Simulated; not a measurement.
**Run report: SnO, geometry relaxation (part 2 of 2)**

Continued. System: SnO (slab, 4 atoms in the cell). Method: DFT PBE+D3(BJ), scalar-relativistic, plane waves, PAW, no spin polarisation; cutoff 420 eV, 6×6×1 k-mesh, Gaussian smearing of 0.02 eV. The structure derives from an entry of the Crystallography Open Database. It belongs to a series of runs on one base structure; here: strain along x +0.020, atoms relaxed.

Geometry of the input (Å; fractional positions):
```
3.8971  0.0000  0.0000
-0.0000  3.8207  0.0000
0.0000  0.0000  30.6344
Sn 0.9999  0.9999  0.4614
O  0.9999  0.4999  0.5000
O  0.4999  0.9999  0.5000
Sn 0.4998  0.4998  0.5386
```

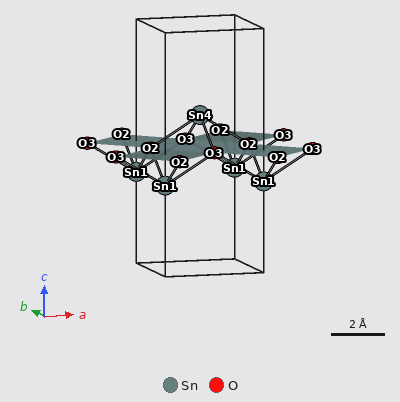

Figure 1. The geometry at step 1 of the log (polyhedral view of the cell of the calculation, with the vacuum cut short, seen slightly off an axis; polyhedra are completed across the faces of the cell; atoms are numbered from 1 in the order of the input).

### What the program printed, continued
```
SCF iter   1: F=—  HF=-13183.804271 eV  |F-HF|=—  |Δ(HF+E_count)|=         —  Δρ=1.87e-3  dr2=4.19e-2  ethr=1.77e-3  ⟨swp⟩=10.3  Hψ=2269  notcnv=0
preconditioner: auto → Resta (q_TF=auto, 1.819 Å⁻¹)  ε∞=1.4  [insulator: Δε(μ)=3.012 eV  Ē_g=17.388 eV  σ=0.020 eV  W_gap=1.00  n_scr=48 (ndim 8)  ℏωp=11.0 eV  f_vac=0.789  D(μ)=0.00/eV (n_scr^D=0)  ε∞_Penn≈1.4  vacuum switching on, ρ_ref=2.2e-2 e/Å³]
SCF iter   2: F=—  HF=-13183.803266 eV  |F-HF|=—  |Δ(HF+E_count)|=   1.01e-3  Δρ=2.43e-3  dr2=3.05e-2  ethr=1.05e-4  ⟨swp⟩=4.9  Hψ=1134  notcnv=0
SCF iter   3: F=—  HF=-13183.797563 eV  |F-HF|=—  |Δ(HF+E_count)|=   5.70e-3  Δρ=3.15e-4  dr2=9.09e-4  ethr=7.63e-5  ⟨swp⟩=3.1  Hψ=605  notcnv=0
SCF iter   4: F=—  HF=-13183.799330 eV  |F-HF|=—  |Δ(HF+E_count)|=   1.77e-3  Δρ=1.23e-4  dr2=1.13e-4  ethr=2.27e-6  ⟨swp⟩=4.4  Hψ=1002  notcnv=0
SCF iter   5: F=—  HF=-13183.799642 eV  |F-HF|=—  |Δ(HF+E_count)|=   3.13e-4  Δρ=3.82e-5  dr2=6.81e-6  ethr=2.83e-7  ⟨swp⟩=3.6  Hψ=911  notcnv=0
iter 6 did not close the SCF: its close was put off until two iterations running show no level that it waits for move by more than its bar (scf_convergence_deferred on its scf_iter line)
SCF iter   6: F=-13183.799657 eV  HF=-13183.799656 eV  |F-HF|=7.03e-7  |Δ(HF+E_count)|=   1.37e-5  Δρ=9.99e-6  dr2=6.36e-7  ethr=6.25e-9  ⟨swp⟩=24.1  Hψ=4644  notcnv=0
iter 7 did not close the SCF: its close was put off until two iterations running show no level that it waits for move by more than its bar (scf_convergence_deferred on its scf_iter line)
SCF iter   7: F=-13183.799657 eV  HF=-13183.799657 eV  |F-HF|=1.01e-7  |Δ(HF+E_count)|=   1.01e-6  Δρ=1.55e-6  dr2=1.50e-8  ethr=1.59e-9  ⟨swp⟩=13.1  Hψ=3611  notcnv=0
iter 8 did not close the SCF: its close was put off until two iterations running show no level that it waits for move by more than its bar (scf_convergence_deferred on its scf_iter line)
SCF iter   8: F=-13183.799657 eV  HF=-13183.799657 eV  |F-HF|=7.06e-10  |Δ(HF+E_count)|=   1.09e-7  Δρ=1.26e-7  dr2=7.25e-11  ethr=3.75e-11  ⟨swp⟩=9.6  Hψ=2896  notcnv=0
iter 9 did not close the SCF: its close was put off until two iterations running show no level that it waits for move by more than its bar (scf_convergence_deferred on its scf_iter line)
SCF iter   9: F=-13183.799657 eV  HF=-13183.799657 eV  |F-HF|=5.46e-12  |Δ(HF+E_count)|=  5.20e-10  Δρ=3.08e-8  dr2=4.09e-12  ethr=1.00e-12  ⟨swp⟩=6.6  Hψ=2188  notcnv=0
SCF iter  10: F=-13183.799657 eV  HF=-13183.799657 eV  |F-HF|=0.00e0  |Δ(HF+E_count)|=  2.55e-11  Δρ=3.80e-9  dr2=4.21e-14  ethr=1.00e-12  ⟨swp⟩=6.2  Hψ=1918  notcnv=0
SCF 1 converged in 10 iterations: F = -13183.799657 eV  dr2 = 4.21e-14
  greatest PAW one-centre occupation: 0.993 electrons in one spin orbital (limit 2), on the Sn atom at site 3 (counted from 0), in its partial waves of l = 2
relax step   1: F+E_penalty+E_count = -13183.79965716 eV  Δ(F+E_penalty+E_count) = +0.000e0 eV  max|allowed force component| = 2.063e-1 eV/Å  Δτ_max = 0.0000 Å  (10 SCF iters, dr2 threshold 2.50e-6 eV, accepted)
Initial density: handed on by an earlier stage of this run
Initial wavefunctions: those handed on with the density
iter 1 solved again at ethr=1.49e-5 eV; its pass at ethr=3.10e-3 eV (dr2=5.95e-3 eV) is discarded
SCF iter   1: F=—  HF=-13183.804511 eV  |F-HF|=—  |Δ(HF+E_count)|=         —  Δρ=9.24e-4  dr2=6.05e-3  ethr=1.49e-5  ⟨swp⟩=3.1  Hψ=1511  notcnv=0
preconditioner: auto → Resta (q_TF=auto, 1.819 Å⁻¹)  ε∞=1.4  [insulator: Δε(μ)=2.982 eV  Ē_g=17.570 eV  σ=0.020 eV  W_gap=1.00  n_scr=48 (ndim 8)  ℏωp=11.0 eV  f_vac=0.787  D(μ)=0.00/eV (n_scr^D=0)  ε∞_Penn≈1.4  vacuum switching on, ρ_ref=2.2e-2 e/Å³]
SCF iter   2: F=—  HF=-13183.802711 eV  |F-HF|=—  |Δ(HF+E_count)|=   1.80e-3  Δρ=6.54e-4  dr2=1.34e-3  ethr=1.49e-5  ⟨swp⟩=4.4  Hψ=898  notcnv=0
SCF iter   3: F=—  HF=-13183.802575 eV  |F-HF|=—  |Δ(HF+E_count)|=   1.36e-4  Δρ=3.90e-4  dr2=7.95e-4  ethr=3.36e-6  ⟨swp⟩=3.4  Hψ=807  notcnv=0
SCF iter   4: F=—  HF=-13183.802422 eV  |F-HF|=—  |Δ(HF+E_count)|=   1.53e-4  Δρ=1.06e-4  dr2=3.16e-5  ethr=1.99e-6  ⟨swp⟩=2.4  Hψ=563  notcnv=0
SCF iter   5: F=-13183.802425 eV  HF=-13183.802424 eV  |F-HF|=4.48e-7  |Δ(HF+E_count)|=   2.55e-6  Δρ=2.43e-5  dr2=1.45e-6  ethr=6.65e-9  ⟨swp⟩=16.9  Hψ=4821  notcnv=0
SCF 2 converged in 5 iterations: F = -13183.802425 eV  dr2 = 1.45e-6
relax step   2: F+E_penalty+E_count = -13183.80242458 eV  Δ(F+E_penalty+E_count) = -2.767e-3 eV  max|allowed force component| = 1.901e-1 eV/Å  Δτ_max = 0.0233 Å  (5 SCF iters, dr2 threshold 2.66e-6 eV, accepted)
SCF iter   1: F=—  HF=-13183.804690 eV  |F-HF|=—  |Δ(HF+E_count)|=         —  Δρ=3.08e-4  dr2=7.70e-4  ethr=1.82e-5  ⟨swp⟩=3.9  Hψ=968  notcnv=0
preconditioner: auto → Resta (q_TF=auto, 1.819 Å⁻¹)  ε∞=1.4  [insulator: Δε(μ)=2.991 eV  Ē_g=17.539 eV  σ=0.020 eV  W_gap=1.00  n_scr=48 (ndim 8)  ℏωp=11.0 eV  f_vac=0.786  D(μ)=0.00/eV (n_scr^D=0)  ε∞_Penn≈1.4  vacuum switching on, ρ_ref=2.2e-2 e/Å³]
SCF iter   2: F=—  HF=-13183.804460 eV  |F-HF|=—  |Δ(HF+E_count)|=   2.30e-4  Δρ=2.50e-4  dr2=1.86e-4  ethr=1.93e-6  ⟨swp⟩=3.1  Hψ=943  notcnv=0
SCF iter   3: F=—  HF=-13183.804445 eV  |F-HF|=—  |Δ(HF+E_count)|=   1.51e-5  Δρ=1.44e-4  dr2=1.15e-4  ethr=4.64e-7  ⟨swp⟩=3.5  Hψ=825  notcnv=0
SCF iter   4: F=—  HF=-13183.804422 eV  |F-HF|=—  |Δ(HF+E_count)|=   2.33e-5  Δρ=4.03e-5  dr2=4.43e-6  ethr=2.89e-7  ⟨swp⟩=2.3  Hψ=519  notcnv=0
SCF iter   5: F=-13183.804422 eV  HF=-13183.804422 eV  |F-HF|=3.04e-8  |Δ(HF+E_count)|=   3.99e-7  Δρ=8.64e-6  dr2=1.91e-7  ethr=5.65e-9  ⟨swp⟩=19.2  Hψ=4401  notcnv=0
SCF 3 converged in 5 iterations: F = -13183.804422 eV  dr2 = 1.91e-7
relax step   3: F+E_penalty+E_count = -13183.80442236 eV  Δ(F+E_penalty+E_count) = -1.998e-3 eV  max|allowed force component| = 3.812e-2 eV/Å  Δτ_max = 0.0095 Å  (5 SCF iters, dr2 threshold 2.26e-6 eV, accepted)
SCF iter   1: F=—  HF=-13183.804815 eV  |F-HF|=—  |Δ(HF+E_count)|=         —  Δρ=2.24e-4  dr2=2.86e-4  ethr=8.42e-6  ⟨swp⟩=2.1  Hψ=863  notcnv=0
preconditioner: auto → Resta (q_TF=auto, 1.819 Å⁻¹)  ε∞=1.4  [insulator: Δε(μ)=2.995 eV  Ē_g=17.533 eV  σ=0.020 eV  W_gap=1.00  n_scr=48 (ndim 8)  ℏωp=11.0 eV  f_vac=0.786  D(μ)=0.00/eV (n_scr^D=0)  ε∞_Penn≈1.4  vacuum switching on, ρ_ref=2.2e-2 e/Å³]
SCF iter   2: F=—  HF=-13183.804700 eV  |F-HF|=—  |Δ(HF+E_count)|=   1.15e-4  Δρ=9.25e-5  dr2=3.63e-5  ethr=7.15e-7  ⟨swp⟩=2.7  Hψ=704  notcnv=0
SCF iter   3: F=—  HF=-13183.804678 eV  |F-HF|=—  |Δ(HF+E_count)|=   2.14e-5  Δρ=4.38e-5  dr2=9.17e-6  ethr=9.08e-8  ⟨swp⟩=2.8  Hψ=596  notcnv=0
SCF iter   4: F=—  HF=-13183.804677 eV  |F-HF|=—  |Δ(HF+E_count)|=   1.45e-6  Δρ=1.95e-5  dr2=1.31e-6  ethr=2.29e-8  ⟨swp⟩=3.1  Hψ=617  notcnv=0
SCF iter   5: F=-13183.804677 eV  HF=-13183.804677 eV  |F-HF|=2.93e-8  |Δ(HF+E_count)|=   1.46e-9  Δρ=4.92e-6  dr2=9.99e-8  ethr=2.50e-10  ⟨swp⟩=14.5  Hψ=4051  notcnv=0
SCF 4 converged in 5 iterations: F = -13183.804677 eV  dr2 = 9.99e-8
relax step   4: F+E_penalty+E_count = -13183.80467688 eV  Δ(F+E_penalty+E_count) = -2.545e-4 eV  max|allowed force component| = 1.654e-3 eV/Å  Δτ_max = 0.0062 Å  (5 SCF iters, accepted)
NSCF: frozen V_eff on 41 k-points
WARN: The output density's exchange-correlation potential varies sharply where the density is thin. Do not read a vacuum level from v_tot or v_xc, or from such a field of the output density. On a cell that repeats whose density bears no net charge and no dipole along the vacuum's axis use v_es (v_loc + v_h of the components); under efield.dipole_correction with no amplitude use v_es + v_field, which holds any external_charges[].barrier, or the levels of the report's work_function block, which leave it out; under a non-zero efield.amplitude the vacuum is tilted and has no level; on a cell that repeats and bears such a dipole with no correction it is tilted too, and efield.dipole_correction with no amplitude gives each side of its ramp a level where efield: is served; in a cell that repeats whose density bears a net charge (total_charge, or a fill off its count) it is curved and has none; of a slab under crystal.periodic whose density bears no net charge use v_es, which has a level on each side, short of where the two are joined; of another it falls or rises all the way out and has none; of a slab beside external_charges read slab_vacuum_level instead, which it has where they leave it neutral. The grid or the basis barely resolves most such structure, and the values can differ between equally converged runs; as a rule a tighter scf.convergence.dr2_threshold does not remove it. Where the density itself ripples (under the LDA too) a higher basis.ecutwfc lessens it. The files hold the spikes' plane waves up to the density's cutoff. Files: v_tot_of_output_density and the like, and their columns of v_z.tsv (output.write_potential); v_xc_of_output_density and the like, and their columns of v_comp_z.tsv (output.write_potential_components). Measured: with its Gaussian average of σ = 0.25 Å subtracted twice, the exchange-correlation potential is over 0.1 eV at 10 of the grid points where the equally averaged density (valence and model cores) is under 1e-3 e/Å³, and 0.129 eV at the most among them, at an averaged density of 8.7e-4 e/Å³. The input density's (outcome.potential() and, of a run that writes arrays, v_tot and v_xc) is over 0.1 eV, so measured, at 10 points of its own thin density, 0.128 eV at the most. See output.write_potential in the manual, Limitations
SCF converged after 5 iterations
Free energy (F): -13183.804677 eV
Harris-Foulkes:  -13183.804677 eV  (|F-HF|=2.93e-8)
Internal energy: -13183.804677 eV  (E = F + TS)
E sigma→0 (E₀):  -13183.804677 eV
Fermi energy:    -3.845639 eV
--- Per-component energies (eV) ---
  E_band       = -740.071880
  E_kinetic    = 721.427752
  E_local      = -64987.671798  (includes V_loc(G=0)·N_el)
  E_nonlocal   = 31.590331
  E_hartree    = 32326.526657
  E_xc         = -912.254276
  E_vxc        = -379.347125  (∫ρ·V_xc dr)
  E_paw        = -8587.149487  (= ΣΔE_a)
  E_vpaw       = -779.157736  (= ΣTr[D̂ρ^β])
  E_aug_tail   = 0.004775  (compensation charges beyond the density's cutoff)
  E_ewald      = 28224.259332
  E_disp       = -0.537963  (pairwise vdW)
  E_smearing   = -0.000000  (= −TS)
  E_closure    = -0.000000  (closes the sum)
  Σ components = -13183.804677   (vs F -13183.804677, Δ=0.00e0)
--- Forces (eV/Å), atoms counted from 1 ---
  atom   1  Sn     0.00000000    -0.00000000     0.00010034
  atom   2  O     -0.00000000     0.00000000    -0.00165435
  atom   3  O      0.00000000     0.00000000     0.00165435
  atom   4  Sn    -0.00000000     0.00000000    -0.00010034
  max |Σ_I F_I| component: 2.30e-19 eV/Å
--- 2D stress c σ (N/m, compression-positive) ---
       -0.699772       0.000000       0.000000
        0.000000      -0.728846       0.000000
        0.000000       0.000000       0.000000
  P = ½ c Tr σ = -0.7143 N/m
--- Band table (eV; the first three rows and the last of 16) ---
  k-point 0: bands = ["-25.9427", "-25.5947", "-25.5604", "-25.5602", "-25.5504", "-25.5171", "-25.5169", "-25.4902", "-25.4838", "-25.4802", "-23.9039", "-21.5244", "-12.1361", "-10.0429", "-9.9081", "-9.0703", "-7.3990", "-7.0750", "-7.0618", "-5.3754", "-2.3481", "-2.3066", "-0.1732", "-0.0677"]
  k-point 1: bands = ["-25.9307", "-25.5996", "-25.5637", "-25.5584", "-25.5559", "-25.5557", "-25.5138", "-25.5088", "-25.4808", "-25.4740", "-23.6974", "-21.6440", "-12.0715", "-9.9227", "-9.8707", "-9.4471", "-7.6710", "-7.2990", "-6.9890", "-5.3433", "-1.7648", "-1.7423", "-0.7115", "0.1312"]
  k-point 2: bands = ["-25.8970", "-25.7240", "-25.5703", "-25.5666", "-25.5516", "-25.5494", "-25.5047", "-25.4884", "-25.4847", "-25.4701", "-23.1900", "-22.0063", "-11.8471", "-10.4029", "-9.6895", "-9.3849", "-8.2359", "-7.9116", "-6.5824", "-5.3886", "-1.8122", "-1.4969", "-0.5244", "-0.1551"]
  k-point 15: bands = ["-25.8695", "-25.8695", "-25.5672", "-25.5672", "-25.5332", "-25.5332", "-25.4740", "-25.4740", "-25.4626", "-25.4626", "-22.3588", "-22.3588", "-12.7738", "-12.7738", "-9.1218", "-9.1218", "-6.4318", "-6.4318", "-6.0542", "-6.0542", "-2.2480", "-2.2480", "-0.1322", "-0.1322"]
--- Relaxed structure (4 steps of the walk, 4 accepted, 0 SCFs on fresh bases) ---
  F+E_penalty+E_count = -13183.80467688 eV   max|allowed force component| = 1.654e-3 eV/Å
  cell:  # Å, volume = 456.1259 Å³
    - [3.8970639244999647, 5.41407799998041e-6, 0.0]
    - [-5.3079196078621645e-6, 3.8206509064000347, 0.0]
    - [0.0, 0.0, 30.6344298628]
  atoms:
    - { symbol: Sn, position: [0.99985066345, 0.9998506634500001, 0.4618259313148668] }
    - { symbol: O, position: [0.99985066345, 0.49985066345000007, 0.5006623860508641] }
    - { symbol: O, position: [0.49985066345, 0.99985066345, 0.49933761394913606] }
    - { symbol: Sn, position: [0.49985066345, 0.49985066345000007, 0.5381740686851335] }
```

### Trajectory as extended XYZ (Å, eV, eV/Å), 4 frames, from step=1 to step=4
```
4
Lattice="3.8971 0.0000 0.0000 -0.0000 3.8207 0.0000 0.0000 0.0000 30.6344" Properties=species:S:1:pos:R:3:forces:R:3 step=1 energy=-13183.79966
Sn    3.8965    3.8201   14.1352    0.0000   0.0000   0.2063
O     3.8965    1.9098   15.3172    0.0000   0.0000   0.1185
O     1.9479    3.8201   15.3172    0.0000   0.0000  -0.1185
Sn    1.9479    1.9098   16.4992    0.0000   0.0000  -0.2063
4
Lattice="3.8971 0.0000 0.0000 -0.0000 3.8207 0.0000 0.0000 0.0000 30.6344" Properties=species:S:1:pos:R:3:forces:R:3 step=2 energy=-13183.80242
Sn    3.8965    3.8201   14.1585    0.0000   0.0000  -0.1901
O     3.8965    1.9098   15.3317    0.0000   0.0000   0.0397
O     1.9479    3.8201   15.3028    0.0000   0.0000  -0.0397
Sn    1.9479    1.9098   16.4759    0.0000   0.0000   0.1901
4
Lattice="3.8971 0.0000 0.0000 -0.0000 3.8207 0.0000 0.0000 0.0000 30.6344" Properties=species:S:1:pos:R:3:forces:R:3 step=3 energy=-13183.80442
Sn    3.8965    3.8201   14.1490    0.0000   0.0000  -0.0234
O     3.8965    1.9098   15.3313    0.0000   0.0000   0.0381
O     1.9479    3.8201   15.3031    0.0000   0.0000  -0.0381
Sn    1.9479    1.9098   16.4854    0.0000   0.0000   0.0234
4
Lattice="3.8971 0.0000 0.0000 -0.0000 3.8207 0.0000 0.0000 0.0000 30.6344" Properties=species:S:1:pos:R:3:forces:R:3 step=4 energy=-13183.80468
Sn    3.8965    3.8201   14.1478    0.0000   0.0000   0.0001
O     3.8965    1.9098   15.3375    0.0000   0.0000  -0.0017
O     1.9479    3.8201   15.2969    0.0000   0.0000   0.0017
Sn    1.9479    1.9098   16.4867    0.0000   0.0000  -0.0001
```

### Summary

```tsv
quantity	value
outcome	converged
electrons treated	40
free energy	−13183.8047 eV
vacuum level above the Fermi level, top face	3.85 eV
vacuum level above the Fermi level, bottom face	3.85 eV
Fermi energy	−3.846 eV
gap on the k-point mesh	3.00 eV
gap on the band path	2.99 eV
final volume	456.13 Å³
vacuum level above the Fermi level (upper face)	3.85 eV
largest force (length of the vector) at the end	0.002 eV/Å
hardware	2 threads of AMD EPYC (Zen 5), 32 GiB of memory available, shared host
wall time	12 s (CPU time 24 s)
peak memory	0.72 GiB
```

Warnings of the run: the SCF threshold is looser than advised for the printed stress; the structure was made exactly symmetric; the exchange-correlation potential is rough where the density is thin.
